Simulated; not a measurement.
# ZnO: geometry relaxation (part 2 of 3)

The same run, continued: ZnO (slab, 12 atoms in the cell); DFT PBE-D3(BJ), scalar-relativistic, plane waves, PAW, PAW set soft_1, no spin polarisation; cutoff 420 eV, 2×2×1 k-mesh, Fermi–Dirac smearing of 0.02 eV. The structure derives from an entry of the Crystallography Open Database. The run did not end well. The input holds or restrains some coordinates. It belongs to a series of runs on one base structure; here: start relaxed.

Geometry of the input (Å; fractional positions):
```
5.5339  0.0000  0.0000
-2.7670  5.3469  0.0000
0.0000  0.0000  17.3926
Zn 0.3333  0.0000  0.0575
Zn 0.4390  0.5446  0.1013
O  0.1597  0.6527  0.0909
O  0.2654  0.1974  0.1347
Zn 0.8780  0.0893  0.1451
Zn 0.9836  0.6339  0.1890
O  0.7043  0.7420  0.1786
O  0.8100  0.2866  0.2224
Zn 0.4226  0.1785  0.2328
Zn 0.5282  0.7232  0.2766
O  0.2490  0.8313  0.2662
O  0.3546  0.3759  0.3101
```

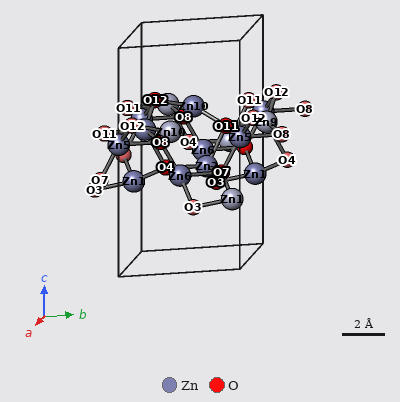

Figure 1. The geometry at step 24 of the log (ball-and-stick view of the cell of the calculation, with the vacuum cut short, seen slightly off an axis; neighbours outside the cell are drawn fainter; atoms are numbered from 1 in the order of the input).

### Output, continued
```
relax step  13: F+E_penalty+E_count = -23317.73297821 eV  Δ(F+E_penalty+E_count) = -8.505e-2 eV  max|allowed force component| = 3.230e-1 eV/Å  Δτ_max = 0.1949 Å  (7 SCF iters, dr2 threshold 6.75e-5 eV, accepted)
preconditioner: auto → Resta (q_TF=auto, 2.103 Å⁻¹)  ε∞=3.3  [insulator: Δε(μ)=1.289 eV  Ē_g=11.206 eV  σ=0.020 eV  W_gap=1.00  n_scr=68 (ndim 8)  ℏωp=17.0 eV  f_vac=0.657  D(μ)=0.00/eV (n_scr^D=0)  ε∞_Penn≈3.3  vacuum switching on, ρ_ref=9.1e-3 e/Å³]
relax step  14: F+E_penalty+E_count = -23317.80582517 eV  Δ(F+E_penalty+E_count) = -7.285e-2 eV  max|allowed force component| = 1.473e-1 eV/Å  Δτ_max = 0.2000 Å  (7 SCF iters, dr2 threshold 1.00e-4 eV, accepted)
preconditioner: auto → Resta (q_TF=auto, 2.103 Å⁻¹)  ε∞=3.3  [insulator: Δε(μ)=1.159 eV  Ē_g=11.172 eV  σ=0.020 eV  W_gap=1.00  n_scr=68 (ndim 8)  ℏωp=17.0 eV  f_vac=0.659  D(μ)=0.00/eV (n_scr^D=0)  ε∞_Penn≈3.3  vacuum switching on, ρ_ref=9.1e-3 e/Å³]
relax step  15: F+E_penalty+E_count = -23317.83592263 eV  Δ(F+E_penalty+E_count) = -3.010e-2 eV  max|allowed force component| = 1.897e-1 eV/Å  Δτ_max = 0.1997 Å  (9 SCF iters, accepted)
preconditioner: auto → Resta (q_TF=auto, 2.103 Å⁻¹)  ε∞=3.3  [insulator: Δε(μ)=1.293 eV  Ē_g=11.254 eV  σ=0.020 eV  W_gap=1.00  n_scr=68 (ndim 8)  ℏωp=17.0 eV  f_vac=0.663  D(μ)=0.00/eV (n_scr^D=0)  ε∞_Penn≈3.3  vacuum switching on, ρ_ref=9.2e-3 e/Å³]
relax step  16: F+E_penalty+E_count = -23317.86991738 eV  Δ(F+E_penalty+E_count) = -3.399e-2 eV  max|allowed force component| = 1.766e-1 eV/Å  Δτ_max = 0.1937 Å  (7 SCF iters, dr2 threshold 7.48e-6 eV, accepted)
preconditioner: auto → Resta (q_TF=auto, 2.103 Å⁻¹)  ε∞=3.3  [insulator: Δε(μ)=1.385 eV  Ē_g=11.266 eV  σ=0.020 eV  W_gap=1.00  n_scr=68 (ndim 8)  ℏωp=17.0 eV  f_vac=0.666  D(μ)=0.00/eV (n_scr^D=0)  ε∞_Penn≈3.3  vacuum switching on, ρ_ref=9.2e-3 e/Å³]
relax step  17: F+E_penalty+E_count = -23317.93123659 eV  Δ(F+E_penalty+E_count) = -6.132e-2 eV  max|allowed force component| = 3.139e-1 eV/Å  Δτ_max = 0.1950 Å  (6 SCF iters, dr2 threshold 2.70e-5 eV, accepted)
preconditioner: auto → Resta (q_TF=auto, 2.103 Å⁻¹)  ε∞=3.3  [insulator: Δε(μ)=1.585 eV  Ē_g=11.261 eV  σ=0.020 eV  W_gap=1.00  n_scr=68 (ndim 8)  ℏωp=17.0 eV  f_vac=0.667  D(μ)=0.00/eV (n_scr^D=0)  ε∞_Penn≈3.3  vacuum switching on, ρ_ref=9.2e-3 e/Å³]
relax step  18: F+E_penalty+E_count = -23318.02899464 eV  Δ(F+E_penalty+E_count) = -9.776e-2 eV  max|allowed force component| = 4.086e-1 eV/Å  Δτ_max = 0.1958 Å  (6 SCF iters, dr2 threshold 8.54e-5 eV, accepted)
preconditioner: auto → Resta (q_TF=auto, 2.103 Å⁻¹)  ε∞=3.3  [insulator: Δε(μ)=1.764 eV  Ē_g=11.258 eV  σ=0.020 eV  W_gap=1.00  n_scr=68 (ndim 8)  ℏωp=17.0 eV  f_vac=0.669  D(μ)=0.00/eV (n_scr^D=0)  ε∞_Penn≈3.3  vacuum switching on, ρ_ref=9.2e-3 e/Å³]
relax step  19: F+E_penalty+E_count = -23318.17205100 eV  Δ(F+E_penalty+E_count) = -1.431e-1 eV  max|allowed force component| = 3.491e-1 eV/Å  Δτ_max = 0.1960 Å  (6 SCF iters, dr2 threshold 1.00e-4 eV, accepted)
preconditioner: auto → Resta (q_TF=auto, 2.103 Å⁻¹)  ε∞=3.3  [insulator: Δε(μ)=1.787 eV  Ē_g=11.240 eV  σ=0.020 eV  W_gap=1.00  n_scr=68 (ndim 8)  ℏωp=17.0 eV  f_vac=0.671  D(μ)=0.00/eV (n_scr^D=0)  ε∞_Penn≈3.3  vacuum switching on, ρ_ref=9.2e-3 e/Å³]
relax step  20: F+E_penalty+E_count = -23318.27369078 eV  Δ(F+E_penalty+E_count) = -1.016e-1 eV  max|allowed force component| = 3.208e-1 eV/Å  Δτ_max = 0.1950 Å  (6 SCF iters, dr2 threshold 8.90e-5 eV, accepted)
preconditioner: auto → Resta (q_TF=auto, 2.103 Å⁻¹)  ε∞=3.3  [insulator: Δε(μ)=1.758 eV  Ē_g=11.166 eV  σ=0.020 eV  W_gap=1.00  n_scr=68 (ndim 8)  ℏωp=17.0 eV  f_vac=0.669  D(μ)=0.00/eV (n_scr^D=0)  ε∞_Penn≈3.3  vacuum switching on, ρ_ref=9.0e-3 e/Å³]
  greatest PAW one-centre occupation: 0.989 electrons in one spin orbital (limit 2), on the Zn atom at site 0 (counted from 0), in its partial waves of l = 2
relax step  21: F+E_penalty+E_count = -23318.37120453 eV  Δ(F+E_penalty+E_count) = -9.751e-2 eV  max|allowed force component| = 3.179e-1 eV/Å  Δτ_max = 0.2000 Å  (7 SCF iters, dr2 threshold 7.51e-5 eV, accepted)
preconditioner: auto → Resta (q_TF=auto, 2.103 Å⁻¹)  ε∞=3.3  [insulator: Δε(μ)=1.710 eV  Ē_g=11.154 eV  σ=0.020 eV  W_gap=1.00  n_scr=68 (ndim 8)  ℏωp=17.0 eV  f_vac=0.669  D(μ)=0.00/eV (n_scr^D=0)  ε∞_Penn≈3.3  vacuum switching on, ρ_ref=9.0e-3 e/Å³]
relax step  22: F+E_penalty+E_count = -23318.52523977 eV  Δ(F+E_penalty+E_count) = -1.540e-1 eV  max|allowed force component| = 3.568e-1 eV/Å  Δτ_max = 0.1926 Å  (6 SCF iters, dr2 threshold 8.53e-5 eV, accepted)
preconditioner: auto → Resta (q_TF=auto, 2.103 Å⁻¹)  ε∞=3.3  [insulator: Δε(μ)=1.638 eV  Ē_g=11.108 eV  σ=0.020 eV  W_gap=1.00  n_scr=68 (ndim 8)  ℏωp=17.0 eV  f_vac=0.666  D(μ)=0.00/eV (n_scr^D=0)  ε∞_Penn≈3.3  vacuum switching on, ρ_ref=8.9e-3 e/Å³]
  greatest PAW one-centre occupation: 0.990 electrons in one spin orbital (limit 2), on the Zn atom at site 5 (counted from 0), in its partial waves of l = 2
relax step  23: F+E_penalty+E_count = -23318.80247499 eV  Δ(F+E_penalty+E_count) = -2.772e-1 eV  max|allowed force component| = 6.409e-1 eV/Å  Δτ_max = 0.1921 Å  (6 SCF iters, dr2 threshold 1.00e-4 eV, accepted)
preconditioner: auto → Resta (q_TF=auto, 2.103 Å⁻¹)  ε∞=3.4  [insulator: Δε(μ)=1.594 eV  Ē_g=11.089 eV  σ=0.020 eV  W_gap=1.00  n_scr=68 (ndim 8)  ℏωp=17.0 eV  f_vac=0.665  D(μ)=0.00/eV (n_scr^D=0)  ε∞_Penn≈3.4  vacuum switching on, ρ_ref=8.9e-3 e/Å³]
[...]
SCF iter   5: F=—  HF=-23319.054562 eV  |F-HF|=—  |Δ(HF+E_count)|=   3.61e-4  Δρ=4.11e-4  dr2=6.11e-4  ethr=1.12e-6  ⟨swp⟩=2.0  Hψ=494  notcnv=0  defer=24
SCF iter   6: F=—  HF=-23319.054446 eV  |F-HF|=—  |Δ(HF+E_count)|=   1.16e-4  Δρ=6.46e-5  dr2=1.23e-5  ethr=5.65e-7  ⟨swp⟩=2.0  Hψ=452  notcnv=0  defer=24
SCF iter   7: F=-23319.054451 eV  HF=-23319.054454 eV  |F-HF|=3.21e-6  |Δ(HF+E_count)|=   8.57e-6  Δρ=4.12e-5  dr2=6.80e-6  ethr=1.14e-8  ⟨swp⟩=4.0  Hψ=904  notcnv=0
SCF 24 converged in 7 iterations: F = -23319.054451 eV  dr2 = 6.80e-6
  greatest PAW one-centre occupation: 0.989 electrons in one spin orbital (limit 2), on the Zn atom at site 5 (counted from 0), in its partial waves of l = 2
relax step  24: F+E_penalty+E_count = -23319.05445125 eV  Δ(F+E_penalty+E_count) = -2.520e-1 eV  max|allowed force component| = 3.932e-1 eV/Å  Δτ_max = 0.1947 Å  (7 SCF iters, dr2 threshold 1.00e-4 eV, accepted)
iter 1 solved again at ethr=3.75e-4 eV; its pass at ethr=3.10e-3 eV (dr2=4.06e-1 eV) is discarded
SCF iter   1: F=—  HF=-23319.246854 eV  |F-HF|=—  |Δ(HF+E_count)|=         —  Δρ=9.47e-3  dr2=4.03e-1  ethr=3.75e-4  ⟨swp⟩=1.2  Hψ=1117  notcnv=0  defer=22
preconditioner: auto → Resta (q_TF=auto, 2.103 Å⁻¹)  ε∞=3.3  [insulator: Δε(μ)=1.583 eV  Ē_g=11.163 eV  σ=0.020 eV  W_gap=1.00  n_scr=68 (ndim 8)  ℏωp=17.0 eV  f_vac=0.667  D(μ)=0.00/eV (n_scr^D=0)  ε∞_Penn≈3.3  vacuum switching on, ρ_ref=9.0e-3 e/Å³]
SCF iter   2: F=—  HF=-23319.150846 eV  |F-HF|=—  |Δ(HF+E_count)|=   9.60e-2  Δρ=4.93e-3  dr2=1.03e-1  ethr=3.73e-4  ⟨swp⟩=2.5  Hψ=436  notcnv=0  defer=22
SCF iter   3: F=—  HF=-23319.134598 eV  |F-HF|=—  |Δ(HF+E_count)|=   1.62e-2  Δρ=3.03e-3  dr2=4.05e-2  ethr=9.52e-5  ⟨swp⟩=2.5  Hψ=483  notcnv=0  defer=24
SCF iter   4: F=—  HF=-23319.127586 eV  |F-HF|=—  |Δ(HF+E_count)|=   7.01e-3  Δρ=6.97e-4  dr2=1.96e-3  ethr=3.75e-5  ⟨swp⟩=2.5  Hψ=437  notcnv=0  defer=24
SCF iter   5: F=—  HF=-23319.127612 eV  |F-HF|=—  |Δ(HF+E_count)|=   2.63e-5  Δρ=3.40e-4  dr2=4.59e-4  ethr=1.82e-6  ⟨swp⟩=2.0  Hψ=490  notcnv=0  defer=24
SCF iter   6: F=—  HF=-23319.127612 eV  |F-HF|=—  |Δ(HF+E_count)|=   3.51e-7  Δρ=9.06e-5  dr2=3.04e-5  ethr=4.25e-7  ⟨swp⟩=2.0  Hψ=468  notcnv=0  defer=24
SCF iter   7: F=—  HF=-23319.127781 eV  |F-HF|=—  |Δ(HF+E_count)|=   1.69e-4  Δρ=5.22e-5  dr2=1.16e-5  ethr=2.81e-8  ⟨swp⟩=2.0  Hψ=455  notcnv=0  defer=24
SCF iter   8: F=—  HF=-23319.127783 eV  |F-HF|=—  |Δ(HF+E_count)|=   1.37e-6  Δρ=1.62e-5  dr2=1.04e-6  ethr=1.07e-8  ⟨swp⟩=2.0  Hψ=294  notcnv=0  defer=24
SCF iter   9: F=—  HF=-23319.127783 eV  |F-HF|=—  |Δ(HF+E_count)|=   5.75e-7  Δρ=8.09e-6  dr2=2.68e-7  ethr=9.66e-10  ⟨swp⟩=2.0  Hψ=432  notcnv=0  defer=24
SCF iter  10: F=-23319.127783 eV  HF=-23319.127783 eV  |F-HF|=6.30e-9  |Δ(HF+E_count)|=   8.02e-9  Δρ=1.48e-6  dr2=1.04e-8  ethr=9.26e-11  ⟨swp⟩=5.0  Hψ=1117  notcnv=0
SCF 25 converged in 10 iterations: F = -23319.127783 eV  dr2 = 1.04e-8
  greatest PAW one-centre occupation: 0.989 electrons in one spin orbital (limit 2), on the Zn atom at site 1 (counted from 0), in its partial waves of l = 2
relax step  25: F+E_penalty+E_count = -23319.12778346 eV  Δ(F+E_penalty+E_count) = -7.333e-2 eV  max|allowed force component| = 4.645e-1 eV/Å  Δτ_max = 0.1901 Å  (10 SCF iters, accepted)
Step failed. What follows is not a result of the run: it is the report of the last solve that finished, which converged after 10 SCF iterations.
Free energy (F): -23319.127783 eV
Harris-Foulkes:  -23319.127783 eV  (|F-HF|=6.30e-9)
Internal energy: -23319.127783 eV  (E = F + TS)
E sigma→0 (E₀):  -23319.127783 eV
Fermi energy:    -1.408793 eV
--- Per-component energies (eV) ---
  E_band       = -817.561742
  E_kinetic    = 1883.049313
  E_local      = -69808.321744  (includes V_loc(G=0)·N_el)
  E_nonlocal   = 5258.252855
  E_hartree    = 32743.555465
  E_xc         = -892.723795
  E_vxc        = -844.197751  (∫ρ·V_xc dr)
  E_paw        = -12371.526816  (= ΣΔE_a)
  E_vpaw       = -2793.452501  (= ΣTr[D̂ρ^β])
  E_aug_tail   = 0.003048  (compensation charges beyond the density's cutoff)
  E_ewald      = 19870.131216
  E_disp       = -1.547326  (pairwise vdW)
  E_smearing   = -0.000000  (= −TS)
  E_closure    = 0.000000  (closes the sum)
  Σ components = -23319.127783   (vs F -23319.127783, Δ=0.00e0)
--- Forces (eV/Å), atoms counted from 1 ---
  atom   1  Zn     0.07439899     0.20395936     0.05297583
  atom   2  Zn     0.34637221    -0.02297457    -0.04633294
  atom   3  O     -0.01875559    -0.23353020    -0.03573572
  atom   4  O     -0.19156689     0.14728530     0.12442386
  atom   5  Zn     0.35177333     0.22436546     0.18808336
  atom   6  Zn     0.28641795    -0.08000551     0.02659352
  atom   7  O     -0.38764208    -0.19450558     0.12466699
  atom   8  O     -0.46453610    -0.06399025    -0.29964984
  atom   9  Zn     0.43486496     0.08799522    -0.06905768
  atom  10  Zn     0.05960226     0.28074609     0.03933892
  atom  11  O     -0.43034802    -0.00121243    -0.08670822
  atom  12  O     -0.06055758    -0.34817148    -0.01859025
  max |Σ_I F_I| component: 3.86e-5 eV/Å
End of that report.
Error: geometry relaxation did not converge after 25 steps: max|allowed force component| = 4.65e-1 eV/Å (threshold 8.0e-2). Raise `relax.max_steps` over both its present limit and 25, loosen `relax.f_tol`, or start from a geometry closer to equilibrium. Where this run's directory can be resumed (`checkpoint.write`), a resume goes on for up to `relax.max_steps` more
```

### Trajectory as extended XYZ (Å, eV, eV/Å), 25 frames, from step=1 to step=25
```
12
Lattice="5.5339 0.0000 0.0000 -2.7670 5.3469 0.0000 0.0000 0.0000 17.3926" Properties=species:S:1:pos:R:3:forces:R:3 step=1 energy=-23314.78260
Zn    1.8446    0.0000    1.0000    0.0725  -0.8853   0.7508
Zn    0.9223    2.9121    1.7623   -0.7469   0.2574   0.6195
O    -0.9223    3.4901    1.5813    0.6190   0.6297  -1.4930
O     0.9223    1.0553    2.3436    0.0636   0.1591  -1.8138
Zn    4.6116    0.4773    2.5245   -0.6347   0.6035   1.3794
Zn    3.6893    3.3894    3.2868    0.8144  -0.4255   1.3305
O     1.8446    3.9674    3.1058    0.0323   0.3895  -1.2113
O     3.6893    1.5326    3.8681    0.1274  -0.5499  -1.4844
Zn    1.8446    0.9546    4.0491    0.0497   0.0211   2.3683
Zn    0.9223    3.8667    4.8113   -1.5680  -1.4562   0.8278
O    -0.9223    4.4447    4.6304    0.5976   0.2857  -0.4395
O     0.9223    2.0099    5.3926    0.5736   0.9716  -0.8340
12
Lattice="5.5339 0.0000 0.0000 -2.7670 5.3469 0.0000 0.0000 0.0000 17.3926" Properties=species:S:1:pos:R:3:forces:R:3 step=2 energy=-23315.41932
Zn    1.8446    0.0000    1.0000   -0.1183  -0.5902   0.7844
Zn    0.8312    2.9569    1.7556   -0.4331   0.1751   0.5413
O    -0.9948    3.4932    1.4667    0.4988   0.4783  -1.1206
O     0.9032    1.0919    2.2890    0.0936   0.0907  -1.6076
Zn    4.5867    0.5233    2.5291   -0.4165   0.3438   1.0884
Zn    3.6746    3.4064    3.2420    0.4422  -0.3061   1.0974
O     1.8126    4.0042    3.0515   -0.0315   0.2786  -1.0034
O     3.6047    1.5501    3.7792    0.1413  -0.3086  -1.1879
Zn    1.7701    0.9984    4.0805    0.0081   0.0704   1.9170
Zn    0.8102    3.8466    4.7483   -1.1111  -1.1423   0.7538
O    -0.9826    4.4837    4.5806    0.4320   0.1908  -0.5178
O     0.8985    2.0693    5.4018    0.4945   0.7191  -0.7436
12
Lattice="5.5339 0.0000 0.0000 -2.7670 5.3469 0.0000 0.0000 0.0000 17.3926" Properties=species:S:1:pos:R:3:forces:R:3 step=3 energy=-23316.40108
Zn    1.8446    0.0000    1.0000   -0.2317  -0.5689   0.6485
Zn    0.7524    3.0279    1.8064   -0.2429  -0.1135   0.0287
O    -1.0143    3.5221    1.2805    0.3776   0.1704  -0.5244
O     0.9445    1.1395    2.1270   -0.3996   0.3101  -0.5786
Zn    4.6343    0.5551    2.6254    0.6020  -0.2742   0.1064
Zn    3.7016    3.4074    3.2272   -0.2988  -0.1445   0.0448
O     1.8096    4.0379    2.9826    0.2659   0.1510  -0.3252
O     3.5354    1.5692    3.5984   -0.5268   0.2244  -0.1894
Zn    1.7371    1.0455    4.2036    0.5920  -0.5280   0.3465
Zn    0.6817    3.7357    4.7339   -0.5326   0.4092   0.0042
O    -0.9806    4.5152    4.4649    0.2115   0.5522  -0.1954
O     0.9704    2.1359    5.4038    0.1840  -0.1875   0.6348
12
Lattice="5.5339 0.0000 0.0000 -2.7670 5.3469 0.0000 0.0000 0.0000 17.3926" Properties=species:S:1:pos:R:3:forces:R:3 step=4 energy=-23316.83016
Zn    1.8446    0.0000    1.0000   -0.3489  -0.2057   0.5751
Zn    0.7025    3.0642    1.7850    0.0770   0.0755  -0.0806
O    -0.9868    3.5440    1.0893    0.2705   0.0254  -0.1891
O     0.9108    1.1962    1.9855   -0.2614   0.1517  -0.2968
Zn    4.7356    0.5538    2.6764   -0.1222   0.4688   0.2295
Zn    3.6799    3.4274    3.1503   -0.0654   0.0005  -0.0017
O     1.8374    4.0583    2.9032   -0.1771  -0.1526  -0.0438
O     3.4462    1.6073    3.4309    0.2276  -0.3968  -0.3541
Zn    1.7845    1.0542    4.3166    0.3136   0.6774   0.3160
Zn    0.6129    3.7385    4.7389    0.1302  -0.8173   0.4255
O    -0.9715    4.5764    4.3688   -0.0330  -0.5148  -0.3522
O     1.0814    2.1853    5.5412   -0.0111   0.6880  -0.2256
12
Lattice="5.5339 0.0000 0.0000 -2.7670 5.3469 0.0000 0.0000 0.0000 17.3926" Properties=species:S:1:pos:R:3:forces:R:3 step=5 energy=-23317.07173
Zn    1.8446    0.0000    1.0000   -0.3829  -0.2861   0.4522
Zn    0.7129    3.0937    1.6862    0.0721   0.0667  -0.1554
O    -0.9348    3.5481    0.8962    0.2453   0.2236  -0.0269
O     0.9190    1.2318    1.9235   -0.1491   0.1286  -0.2861
Zn    4.7847    0.5723    2.6439   -0.1119   0.2345   0.1718
Zn    3.6854    3.4563    3.0349   -0.0525   0.0592  -0.0346
O     1.8486    4.0681    2.8062   -0.0246  -0.0688   0.0188
O     3.4817    1.6393    3.3292    0.2138  -0.2618  -0.1789
Zn    1.9194    1.0960    4.3531    0.2229   0.3342   0.1242
Zn    0.5881    3.6472    4.7035   -0.0902  -0.3753   0.2543
O    -0.8831    4.6078    4.1963    0.0546  -0.5206  -0.2988
O     1.1472    2.1881    5.5626    0.0027   0.4672  -0.0375
12
Lattice="5.5339 0.0000 0.0000 -2.7670 5.3469 0.0000 0.0000 0.0000 17.3926" Properties=species:S:1:pos:R:3:forces:R:3 step=6 energy=-23317.24913
Zn    1.8446    0.0000    1.0000   -0.4626   0.2159   0.3588
Zn    0.7585    3.1503    1.5674    0.2608   0.0268  -0.0175
O    -0.8391    3.5995    0.7349   -0.0123  -0.0899  -0.0808
O     0.8953    1.2873    1.7899   -0.0994  -0.0745  -0.0861
Zn    4.8563    0.5767    2.6653    0.1546  -0.0108  -0.1208
Zn    3.6938    3.4576    2.9343   -0.0790  -0.0588  -0.1625
O     1.8829    4.0654    2.7432    0.0310   0.0067   0.0069
O     3.5289    1.6423    3.2587   -0.1399  -0.1138   0.2141
Zn    2.0644    1.1077    4.4316    0.0461   0.0262  -0.0174
Zn    0.5282    3.5393    4.7130   -0.0988  -0.1614   0.0991
O    -0.7954    4.5911    4.0260    0.2481   0.2053   0.1564
O     1.2334    2.2037    5.6414    0.1505   0.0285  -0.3498
12
Lattice="5.5339 0.0000 0.0000 -2.7670 5.3469 0.0000 0.0000 0.0000 17.3926" Properties=species:S:1:pos:R:3:forces:R:3 step=7 energy=-23317.32303
Zn    1.8446    0.0000    1.0000   -0.2047   0.2118  -0.0208
Zn    0.8852    3.2286    1.4339    0.1503   0.0041  -0.0246
O    -0.7457    3.6298    0.6235    0.0173  -0.0335   0.0679
O     0.9388    1.3597    1.6742    0.0250  -0.0029  -0.0447
Zn    4.9475    0.6266    2.5783   -0.0096  -0.0421  -0.0441
Zn    3.8059    3.5070    2.7909   -0.1310  -0.2884  -0.0424
O     1.9995    4.1135    2.6259    0.0629   0.0199  -0.0848
O     3.6337    1.6952    3.1892   -0.0592   0.1143   0.1930
Zn    2.1909    1.1596    4.3494    0.0316  -0.0245  -0.0909
Zn    0.5417    3.5254    4.6342   -0.0321   0.0091   0.0428
O    -0.6703    4.6540    3.8854    0.1477  -0.0063   0.1344
O     1.3356    2.2395    5.5374    0.0003   0.0381  -0.0846
12
Lattice="5.5339 0.0000 0.0000 -2.7670 5.3469 0.0000 0.0000 0.0000 17.3926" Properties=species:S:1:pos:R:3:forces:R:3 step=8 energy=-23317.35527
Zn    1.8446    0.0000    1.0000   -0.0619  -0.0483  -0.1577
Zn    0.9764    3.2580    1.3623   -0.0096   0.0359   0.0042
O    -0.7037    3.6266    0.6317   -0.0099   0.1175   0.1021
O     0.9696    1.3929    1.6249    0.0387  -0.0679   0.0014
Zn    4.9990    0.6349    2.5501   -0.0621  -0.0555   0.0075
Zn    3.8729    3.4748    2.7630   -0.0049   0.0591  -0.0080
O     2.0844    4.1179    2.5606    0.1401   0.1426  -0.0988
O     3.7055    1.6931    3.2270    0.1285  -0.0773   0.0831
Zn    2.2556    1.1472    4.3324   -0.0992  -0.1530   0.0765
Zn    0.5887    3.5033    4.6434   -0.0600   0.0275   0.0364
O    -0.6057    4.6308    3.8916   -0.0144   0.0453  -0.0448
O     1.4149    2.2336    5.5242    0.0126  -0.0252  -0.0011
12
Lattice="5.5339 0.0000 0.0000 -2.7670 5.3469 0.0000 0.0000 0.0000 17.3926" Properties=species:S:1:pos:R:3:forces:R:3 step=9 energy=-23317.41449
Zn    1.8446    0.0000    1.0000   -0.0216  -0.0463  -0.2487
Zn    1.0774    3.3074    1.2939   -0.1219  -0.0100   0.0409
O    -0.6598    3.6265    0.6605    0.0584   0.1040   0.0835
O     1.0306    1.4420    1.5878    0.1402  -0.0777  -0.0069
Zn    5.0730    0.6780    2.5429   -0.1271  -0.0285   0.0713
Zn    3.9705    3.4640    2.7366   -0.0572  -0.0280   0.0190
O     2.2291    4.1676    2.4317    0.1359   0.1170  -0.1479
O     3.8482    1.7175    3.3614    0.1976   0.0713   0.0951
Zn    2.3479    1.1312    4.3685   -0.1273  -0.1453   0.0826
Zn    0.6160    3.4622    4.6815   -0.1529   0.0776  -0.0099
O    -0.5014    4.6270    3.8767    0.0335   0.0357  -0.0204
O     1.4632    2.2033    5.5438    0.0423  -0.0697   0.0414
```

Time and hardware: the PBE-D3(BJ) relaxation behind this (12 atoms in its input) lasted 3.2 min of wall time on one thread of Arm Neoverse V1, with a peak memory of 0.64 GiB. Command: `dft run input.yaml --threads 1 --pin off --max-ram 3072MiB --backend cpu --events-out ev --progress --plain --runs-dir out`. The host was shared, so the time is rough. The program was a development build.
